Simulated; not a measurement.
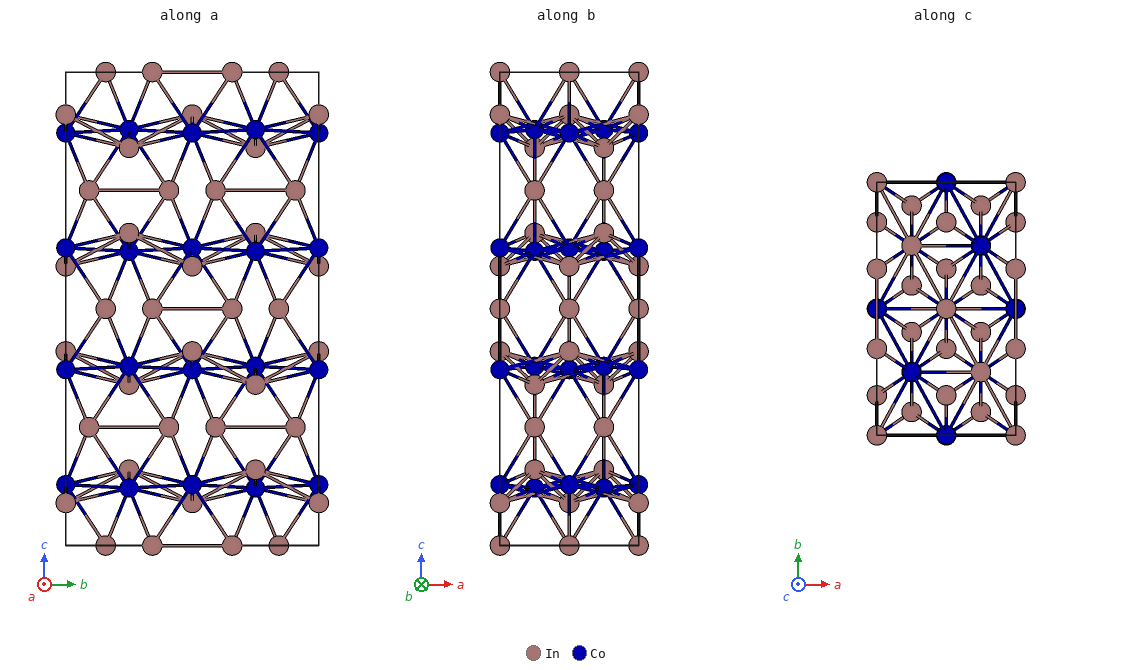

View along the a axis, along the b axis and along the c axis, drawn as a ball-and-stick model. Lines trace the edges of the conventional unit cell.

Cell constants: a = 5.24 Å, b = 9.55 Å, c = 17.88 Å, α = 90.00°, β = 90.00°, γ = 90.00°.

The composition is In2Co.

Question: What are the crystal system and the lattice centring?

Answer: Face-centred orthorhombic.

Question: What lies around Co?

Answer: Each Co has eight In and two Co (about 2.7 to 2.8 Å to In, 2.7 Å to Co).

Question: Is the bonded network molecular, chain-like, layered or three-dimensional?

Answer: The bonds build a three-dimensional framework.

The model was built from a structure as deposited in the Crystallography Open Database. It was relaxed with the program, DFT PBE, scalar-relativistic, plane waves, PAW.

Time and hardware: the PBE cell relaxation behind this (12 atoms in its input) took 17 min (wall time) on 4 threads of Arm Neoverse V2, with a peak memory of 3.1 GiB. The host was shared, and the program was a development build.
